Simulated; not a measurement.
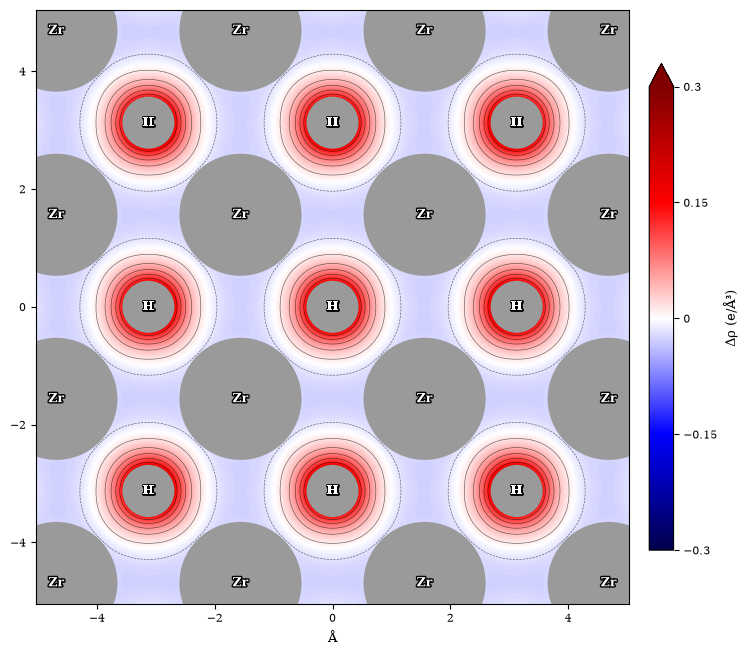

Figure 1: ZrH₃. Density of the crystal less the densities of its H sublattice and of the rest (Zr), each computed alone with the atoms in place (the rest without spin, the H sublattice with): a map on the (010) plane of the conventional cell, with grey discs over the atomic cores. Cores are masked to 1.0 Å (Zr) and 0.4 Å (H).

Space group Pm-3m; the calculation finds a residual pressure of about −5 GPa at this fixed cell. The cell comes from a database of computed structures, not from a measurement.

These are results of DFT PBEsol, scalar-relativistic, plane waves, PAW, not measurements.

The plotted fields are those of the smooth pseudo-waves, so they aren't physical inside the PAW spheres.

```xyz
4
Lattice="3.1260 0.0000 0.0000 0.0000 3.1260 0.0000 0.0000 0.0000 3.1260" Properties=species:S:1:pos:R:3 pbc="T T T"
Zr    0.0000    0.0000    0.0000
H     0.0000    1.5630    1.5630
H     1.5630    0.0000    1.5630
H     1.5630    1.5630    0.0000
```

> How does charge move when the H sublattice is put in?

Over the whole cell, outside the masked cores, the largest gain lies at the edge of the masked core of H, and the largest loss, 0.07 e/Å³, lies 1.6 Å from a hydrogen nucleus. About 0.2 e is rearranged for each H atom. By Bader's partition H carries −0.49 e, so it takes electrons from the rest.

> How much energy binds the H sublattice to the rest, with both frozen?

E(crystal) − E(H sublattice) − E(rest) is −2.7 eV for each H atom (negative: bound). The references are the frozen sublattices, not the elements, so this isn't a formation energy. A moment in a sublattice run without spin would make it less negative.

Run times: 34 s (whole crystal), 5.7 s (the rest) and 15 s (sublattice H), on 1 thread of Arm Neoverse N1, with other jobs on the host.
